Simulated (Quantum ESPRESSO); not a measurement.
**Zn: single-point calculation (part 2 of 2)**

Continued. System: Zn (P6₃/mmc, 2 atoms in the cell). Method: Kohn-Sham DFT of a periodic cell, r2SCAN, SG15 PBE 1.2, no spin polarisation (Quantum ESPRESSO 7.5); cutoff 952.4 eV, 6×6×3 k-mesh, fermi-dirac of 0.05 eV. The structure derives from an entry of the Crystallography Open Database.

Geometry of the input (Å; fractional positions):
```
2.6700  0.0000  0.0000
-1.3350  2.3123  0.0000
0.0000  0.0000  4.9660
Zn 0.6667  0.3333  0.7500
Zn 0.3333  0.6667  0.2500
```

Output, continued
```
  -115.2842-115.2839 -68.2840 -68.2838 -68.2734 -68.2728 -68.2456 -68.2415
     6.7128   6.8199   6.8894   6.9302   7.0376   7.0472   7.4188   7.5695
     7.6276   7.7015   8.4684  10.5553  19.3785  23.5444  23.6418  25.6542
    25.9337  25.9997  34.3849  34.4131

          k = 0.1667 0.2887-0.1792 (  2045 PWs)   bands (ev):

  -115.2842-115.2839 -68.2840 -68.2838 -68.2734 -68.2728 -68.2456 -68.2415
     6.7128   6.8199   6.8894   6.9302   7.0376   7.0472   7.4188   7.5695
     7.6276   7.7015   8.4684  10.5553  19.3785  23.5444  23.6418  25.6542
    25.9337  25.9997  34.3849  34.4131

          k = 0.1667 0.4811 0.0000 (  2051 PWs)   bands (ev):

  -115.2832-115.2829 -68.2930 -68.2919 -68.2791 -68.2773 -68.2445 -68.2405
     6.6131   6.7208   6.7438   7.1376   7.2641   7.2662   7.3552   7.5907
     7.6455   7.8235  11.0421  15.8370  17.3068  18.2138  21.1595  22.2435
    23.5015  27.0450  28.3847  36.1166

          k = 0.1667 0.4811 0.1792 (  2044 PWs)   bands (ev):

  -115.2831-115.2830 -68.2928 -68.2922 -68.2787 -68.2778 -68.2434 -68.2413
     6.6164   6.6653   6.8592   6.8661   7.2254   7.4333   7.4963   7.5516
     7.6755   7.8312  11.6957  13.7541  17.1263  19.0734  21.9057  22.7034
    24.2195  26.9894  30.1240  32.6874

          k = 0.1667 0.4811-0.1792 (  2044 PWs)   bands (ev):

  -115.2831-115.2830 -68.2928 -68.2922 -68.2787 -68.2778 -68.2434 -68.2413
     6.6164   6.6653   6.8592   6.8661   7.2254   7.4333   7.4963   7.5516
     7.6755   7.8312  11.6957  13.7541  17.1263  19.0734  21.9057  22.7034
    24.2195  26.9894  30.1240  32.6874

          k = 0.1667-0.4811 0.0000 (  2051 PWs)   bands (ev):

  -115.2832-115.2829 -68.2930 -68.2919 -68.2791 -68.2773 -68.2445 -68.2405
     6.6131   6.7208   6.7438   7.1376   7.2641   7.2662   7.3552   7.5907
     7.6455   7.8235  11.0421  15.8370  17.3068  18.2138  21.1595  22.2435
    23.5015  27.0450  28.3847  36.1166

          k = 0.1667-0.4811 0.1792 (  2044 PWs)   bands (ev):

  -115.2831-115.2830 -68.2928 -68.2922 -68.2787 -68.2778 -68.2434 -68.2413
     6.6164   6.6653   6.8592   6.8661   7.2254   7.4333   7.4963   7.5516
     7.6755   7.8312  11.6957  13.7541  17.1263  19.0734  21.9057  22.7034
    24.2195  26.9894  30.1240  32.6874

          k = 0.1667-0.4811-0.1792 (  2044 PWs)   bands (ev):

  -115.2831-115.2830 -68.2928 -68.2922 -68.2787 -68.2778 -68.2434 -68.2413
     6.6164   6.6653   6.8592   6.8661   7.2254   7.4333   7.4963   7.5516
     7.6755   7.8312  11.6957  13.7541  17.1263  19.0734  21.9057  22.7034
    24.2195  26.9894  30.1240  32.6874

          k = 0.1667-0.2887 0.0000 (  2047 PWs)   bands (ev):

  -115.2844-115.2838 -68.2841 -68.2837 -68.2737 -68.2724 -68.2477 -68.2396
     6.5669   6.7901   6.8465   6.9650   7.0485   7.2265   7.2330   7.4351
     7.6426   7.6935   8.0487  13.8160  14.7442  22.8092  23.0415  28.7215
    28.7930  29.1476  30.3580  32.8056

          k = 0.1667-0.2887 0.1792 (  2045 PWs)   bands (ev):

  -115.2842-115.2839 -68.2840 -68.2838 -68.2734 -68.2728 -68.2456 -68.2415
     6.7128   6.8199   6.8894   6.9302   7.0376   7.0472   7.4188   7.5695
     7.6276   7.7015   8.4684  10.5553  19.3785  23.5444  23.6418  25.6542
    25.9337  25.9997  34.3849  34.4131

          k = 0.1667-0.2887-0.1792 (  2045 PWs)   bands (ev):

  -115.2842-115.2839 -68.2840 -68.2838 -68.2734 -68.2728 -68.2456 -68.2415
     6.7128   6.8199   6.8894   6.9302   7.0376   7.0472   7.4188   7.5695
     7.6276   7.7015   8.4684  10.5553  19.3785  23.5444  23.6418  25.6542
    25.9337  25.9997  34.3849  34.4131

          k = 0.1667-0.0962 0.0000 (  2045 PWs)   bands (ev):

  -115.2855-115.2847 -68.2750 -68.2736 -68.2697 -68.2681 -68.2502 -68.2394
     5.2559   6.4969   6.9561   7.0650   7.1638   7.2909   7.3007   7.3410
     7.4641   7.4707   7.7393  12.5742  12.7048  26.2223  29.9631  30.3634
    31.7681  32.1029  33.1439  34.3949

          k = 0.1667-0.0962 0.1792 (  2045 PWs)   bands (ev):

  -115.2853-115.2849 -68.2747 -68.2740 -68.2693 -68.2685 -68.2474 -68.2421
     5.8485   6.4930   6.9780   7.0218   7.0801   7.2535   7.2898   7.3144
     7.5544   7.6419   7.6849   9.0416  17.7784  24.1591  26.9959  29.0778
    30.7541  32.8425  33.0192  34.4676

          k = 0.1667-0.0962-0.1792 (  2045 PWs)   bands (ev):

  -115.2853-115.2849 -68.2747 -68.2740 -68.2693 -68.2685 -68.2474 -68.2421
     5.8485   6.4930   6.9780   7.0218   7.0801   7.2535   7.2898   7.3144
     7.5544   7.6419   7.6849   9.0416  17.7784  24.1591  26.9959  29.0778
    30.7541  32.8425  33.0192  34.4676

          k = 0.3333 0.1925 0.0000 (  2042 PWs)   bands (ev):

  -115.2840-115.2835 -68.2894 -68.2882 -68.2737 -68.2717 -68.2468 -68.2398
     6.4375   6.5365   6.8205   7.1761   7.2398   7.3497   7.3797   7.6885
     7.7081   7.7301   8.4193  14.4425  15.6503  18.9075  24.7314  25.8452
    27.0349  30.5659  32.6313  33.4816

          k = 0.3333 0.1925 0.1792 (  2053 PWs)   bands (ev):

  -115.2839-115.2836 -68.2892 -68.2886 -68.2732 -68.2722 -68.2449 -68.2414
     6.4654   6.5405   6.8200   6.8819   7.4029   7.4321   7.6051   7.6053
     7.7034   7.7293   9.0560  11.2886  19.5305  20.0201  22.0250  26.3148
    27.8745  30.2111  30.5491  31.4123

          k = 0.3333 0.1925-0.1792 (  2053 PWs)   bands (ev):

  -115.2839-115.2836 -68.2892 -68.2886 -68.2732 -68.2722 -68.2449 -68.2414
     6.4654   6.5405   6.8200   6.8819   7.4029   7.4321   7.6051   7.6053
     7.7034   7.7293   9.0560  11.2886  19.5305  20.0201  22.0250  26.3148
    27.8745  30.2111  30.5491  31.4123

          k = 0.3333 0.3849 0.0000 (  2051 PWs)   bands (ev):

  -115.2832-115.2829 -68.2930 -68.2919 -68.2791 -68.2773 -68.2445 -68.2405
     6.6131   6.7208   6.7438   7.1376   7.2641   7.2662   7.3552   7.5907
     7.6455   7.8235  11.0421  15.8370  17.3068  18.2138  21.1595  22.2435
    23.5015  27.0450  28.3847  36.1166

          k = 0.3333 0.3849 0.1792 (  2044 PWs)   bands (ev):

  -115.2831-115.2830 -68.2928 -68.2922 -68.2787 -68.2778 -68.2434 -68.2413
     6.6164   6.6653   6.8592   6.8661   7.2254   7.4333   7.4963   7.5516
     7.6755   7.8312  11.6957  13.7541  17.1263  19.0734  21.9057  22.7034
    24.2195  26.9894  30.1240  32.6874

          k = 0.3333 0.3849-0.1792 (  2044 PWs)   bands (ev):

  -115.2831-115.2830 -68.2928 -68.2922 -68.2787 -68.2778 -68.2434 -68.2413
     6.6164   6.6653   6.8592   6.8661   7.2254   7.4333   7.4963   7.5516
     7.6755   7.8312  11.6957  13.7541  17.1263  19.0734  21.9057  22.7034
    24.2195  26.9894  30.1240  32.6874

          k = 0.3333 0.5774 0.0000 (  2037 PWs)   bands (ev):

  -115.2827-115.2827 -68.2889 -68.2876 -68.2876 -68.2863 -68.2421 -68.2421
     6.7967   6.9610   6.9610   7.0320   7.1330   7.1330   7.3013   7.5587
     7.6336   7.6336  15.3113  15.3113  15.3763  20.4075  21.7292  21.7292
    21.7935  21.7935  24.3324  40.2208

          k = 0.3333 0.5774 0.1792 (  2040 PWs)   bands (ev):

  -115.2827-115.2827 -68.2882 -68.2878 -68.2878 -68.2869 -68.2419 -68.2419
     6.9029   6.9054   6.9054   7.0266   7.1390   7.1390   7.3014   7.4216
     7.7076   7.7076  15.8481  15.8481  16.1717  18.3110  18.3954  18.3954
    26.3908  26.3908  27.6614  33.5619

          k = 0.3333 0.5774-0.1792 (  2040 PWs)   bands (ev):

  -115.2827-115.2827 -68.2882 -68.2878 -68.2878 -68.2869 -68.2419 -68.2419
     6.9029   6.9054   6.9054   7.0266   7.1390   7.1390   7.3014   7.4216
     7.7076   7.7076  15.8481  15.8481  16.1717  18.3110  18.3954  18.3954
    26.3908  26.3908  27.6614  33.5619

          k = 0.3333-0.3849 0.0000 (  2051 PWs)   bands (ev):

  -115.2832-115.2829 -68.2930 -68.2919 -68.2791 -68.2773 -68.2445 -68.2405
     6.6131   6.7208   6.7438   7.1376   7.2641   7.2662   7.3552   7.5907
     7.6455   7.8235  11.0421  15.8370  17.3068  18.2138  21.1595  22.2435
    23.5015  27.0450  28.3847  36.1166

          k = 0.3333-0.3849 0.1792 (  2044 PWs)   bands (ev):

  -115.2831-115.2830 -68.2928 -68.2922 -68.2787 -68.2778 -68.2434 -68.2413
     6.6164   6.6653   6.8592   6.8661   7.2254   7.4333   7.4963   7.5516
     7.6755   7.8312  11.6957  13.7541  17.1263  19.0734  21.9057  22.7034
    24.2195  26.9894  30.1240  32.6874

          k = 0.3333-0.3849-0.1792 (  2044 PWs)   bands (ev):

  -115.2831-115.2830 -68.2928 -68.2922 -68.2787 -68.2778 -68.2434 -68.2413
     6.6164   6.6653   6.8592   6.8661   7.2254   7.4333   7.4963   7.5516
     7.6755   7.8312  11.6957  13.7541  17.1263  19.0734  21.9057  22.7034
    24.2195  26.9894  30.1240  32.6874

          k = 0.3333-0.1925 0.0000 (  2042 PWs)   bands (ev):

  -115.2840-115.2835 -68.2894 -68.2882 -68.2737 -68.2717 -68.2468 -68.2398
     6.4375   6.5365   6.8205   7.1761   7.2398   7.3497   7.3797   7.6885
     7.7081   7.7301   8.4193  14.4425  15.6503  18.9075  24.7314  25.8452
    27.0349  30.5659  32.6313  33.4816

          k = 0.3333-0.1925 0.1792 (  2053 PWs)   bands (ev):

  -115.2839-115.2836 -68.2892 -68.2886 -68.2732 -68.2722 -68.2449 -68.2414
     6.4654   6.5405   6.8200   6.8819   7.4029   7.4321   7.6051   7.6053
     7.7034   7.7293   9.0560  11.2886  19.5305  20.0201  22.0250  26.3148
    27.8745  30.2111  30.5491  31.4123

          k = 0.3333-0.1925-0.1792 (  2053 PWs)   bands (ev):

  -115.2839-115.2836 -68.2892 -68.2886 -68.2732 -68.2722 -68.2449 -68.2414
     6.4654   6.5405   6.8200   6.8819   7.4029   7.4321   7.6051   7.6053
     7.7034   7.7293   9.0560  11.2886  19.5305  20.0201  22.0250  26.3148
    27.8745  30.2111  30.5491  31.4123

          k = 0.3333 0.0000 0.0000 (  2047 PWs)   bands (ev):

  -115.2844-115.2838 -68.2841 -68.2837 -68.2737 -68.2724 -68.2477 -68.2396
     6.5669   6.7901   6.8465   6.9650   7.0485   7.2265   7.2330   7.4351
     7.6426   7.6935   8.0487  13.8160  14.7442  22.8092  23.0415  28.7215
    28.7930  29.1476  30.3580  32.8056

          k = 0.3333 0.0000 0.1792 (  2045 PWs)   bands (ev):

  -115.2842-115.2839 -68.2840 -68.2838 -68.2734 -68.2728 -68.2456 -68.2415
     6.7128   6.8199   6.8894   6.9302   7.0376   7.0472   7.4188   7.5695
     7.6276   7.7015   8.4684  10.5553  19.3785  23.5444  23.6418  25.6542
    25.9337  25.9997  34.3849  34.4131

          k = 0.3333 0.0000-0.1792 (  2045 PWs)   bands (ev):

  -115.2842-115.2839 -68.2840 -68.2838 -68.2734 -68.2728 -68.2456 -68.2415
     6.7128   6.8199   6.8894   6.9302   7.0376   7.0472   7.4188   7.5695
     7.6276   7.7015   8.4684  10.5553  19.3785  23.5444  23.6418  25.6542
    25.9337  25.9997  34.3849  34.4131

          k =-0.5000-0.2887 0.0000 (  2054 PWs)   bands (ev):

  -115.2832-115.2829 -68.2967 -68.2954 -68.2757 -68.2735 -68.2445 -68.2405
     6.3701   6.4633   6.6520   7.1323   7.2969   7.3169   7.6189   7.7213
     7.8885   7.9078  12.2689  13.0036  18.0221  19.0043  19.6138  21.1882
    25.9797  30.0445  31.5189  33.6612

          k =-0.5000-0.2887 0.1792 (  2042 PWs)   bands (ev):

  -115.2831-115.2830 -68.2965 -68.2958 -68.2751 -68.2740 -68.2434 -68.2414
     6.3897   6.4036   6.7079   6.8226   7.3980   7.5500   7.6094   7.7749
     7.8944   7.9036  12.8310  13.2733  15.9702  16.0874  24.0451  24.5161
    26.8368  29.1904  30.1744  31.0358

          k =-0.5000-0.0962 0.0000 (  2051 PWs)   bands (ev):

  -115.2832-115.2829 -68.2930 -68.2919 -68.2791 -68.2773 -68.2445 -68.2405
     6.6131   6.7208   6.7438   7.1376   7.2641   7.2662   7.3552   7.5907
     7.6455   7.8235  11.0421  15.8370  17.3068  18.2138  21.1595  22.2435
    23.5015  27.0450  28.3847  36.1166

          k =-0.5000-0.0962 0.1792 (  2044 PWs)   bands (ev):

  -115.2831-115.2830 -68.2928 -68.2922 -68.2787 -68.2778 -68.2434 -68.2413
     6.6164   6.6653   6.8592   6.8661   7.2254   7.4333   7.4963   7.5516
     7.6755   7.8312  11.6957  13.7541  17.1263  19.0734  21.9057  22.7034
    24.2195  26.9894  30.1240  32.6874

          k =-0.5000-0.0962-0.1792 (  2044 PWs)   bands (ev):

  -115.2831-115.2830 -68.2928 -68.2922 -68.2787 -68.2778 -68.2434 -68.2413
     6.6164   6.6653   6.8592   6.8661   7.2254   7.4333   7.4963   7.5516
     7.6755   7.8312  11.6957  13.7541  17.1263  19.0734  21.9057  22.7034
    24.2195  26.9894  30.1240  32.6874

          k =-0.5000 0.0962 0.0000 (  2051 PWs)   bands (ev):

  -115.2832-115.2829 -68.2930 -68.2919 -68.2791 -68.2773 -68.2445 -68.2405
     6.6131   6.7208   6.7438   7.1376   7.2641   7.2662   7.3552   7.5907
     7.6455   7.8235  11.0421  15.8370  17.3068  18.2138  21.1595  22.2435
    23.5015  27.0450  28.3847  36.1166

          k =-0.5000 0.0962 0.1792 (  2044 PWs)   bands (ev):

  -115.2831-115.2830 -68.2928 -68.2922 -68.2787 -68.2778 -68.2434 -68.2413
     6.6164   6.6653   6.8592   6.8661   7.2254   7.4333   7.4963   7.5516
     7.6755   7.8312  11.6957  13.7541  17.1263  19.0734  21.9057  22.7034
    24.2195  26.9894  30.1240  32.6874

          k =-0.5000 0.0962-0.1792 (  2044 PWs)   bands (ev):

  -115.2831-115.2830 -68.2928 -68.2922 -68.2787 -68.2778 -68.2434 -68.2413
     6.6164   6.6653   6.8592   6.8661   7.2254   7.4333   7.4963   7.5516
     7.6755   7.8312  11.6957  13.7541  17.1263  19.0734  21.9057  22.7034
    24.2195  26.9894  30.1240  32.6874

          k =-0.5000-0.8660 0.0000 (  2054 PWs)   bands (ev):

  -115.2832-115.2829 -68.2967 -68.2954 -68.2757 -68.2735 -68.2445 -68.2405
     6.3701   6.4633   6.6520   7.1323   7.2969   7.3169   7.6189   7.7213
     7.8885   7.9078  12.2689  13.0036  18.0221  19.0043  19.6138  21.1882
    25.9797  30.0445  31.5189  33.6612

          k =-0.5000-0.8660 0.1792 (  2042 PWs)   bands (ev):

  -115.2831-115.2830 -68.2965 -68.2958 -68.2751 -68.2740 -68.2434 -68.2414
     6.3897   6.4036   6.7079   6.8226   7.3980   7.5500   7.6094   7.7749
     7.8944   7.9036  12.8310  13.2733  15.9702  16.0874  24.0451  24.5161
    26.8368  29.1904  30.1743  31.0358

     the Fermi energy is    15.6882 ev

!    total energy              =    -800.81097465 Ry
     estimated scf accuracy    <          1.5E-09 Ry
     smearing contrib. (-TS)   =      -0.00051849 Ry
     internal energy E=F+TS    =    -800.81045615 Ry

     The total energy is F=E-TS. E is the sum of the following terms:
     one-electron contribution =    -494.18085628 Ry
     hartree contribution      =     257.34930942 Ry
     xc contribution           =     -73.11053203 Ry
     ewald contribution        =    -490.86837726 Ry

     convergence has been achieved in  11 iterations

     Computing stress (Cartesian axis) and pressure

          total   stress  (Ry/bohr**3)                   (kbar)     P=      -38.44
  -0.00043778   0.00000000   0.00000000          -64.40        0.00        0.00
   0.00000000  -0.00043778  -0.00000000            0.00      -64.40       -0.00
   0.00000000  -0.00000000   0.00009161            0.00       -0.00       13.48

=------------------------------------------------------------------------------=
   JOB DONE.
=------------------------------------------------------------------------------=
```

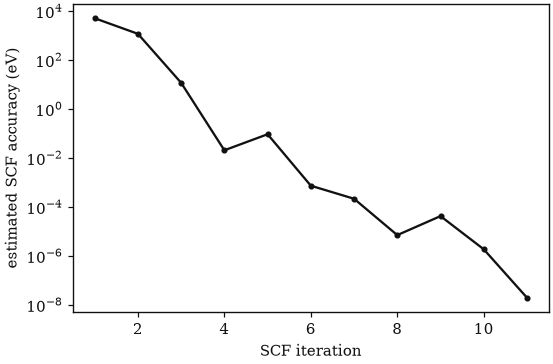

Fig. 1: Convergence of the self-consistent field: estimated SCF accuracy against the iteration. The field takes 11 iterations in all.

Key numbers

- outcome: converged
- space group (tolerance 0.01 Å): P6₃/mmc (194)
- electrons treated: 40
- free energy: −10895.5884 eV
- Fermi energy: 15.688 eV
- gap on the k-point mesh: none (metallic)
- pressure: −3.84 GPa
- wall time: 86 s (CPU time 5.7 min)
- peak memory: 0.28 GiB

Notes

Further notes kept with the run: potentials made for another functional. Points of doubt noted for this run: coarse mesh; potentials made for another functional.

Hardware: 4 MPI ranks of Arm Neoverse V2. The host was shared with other jobs.
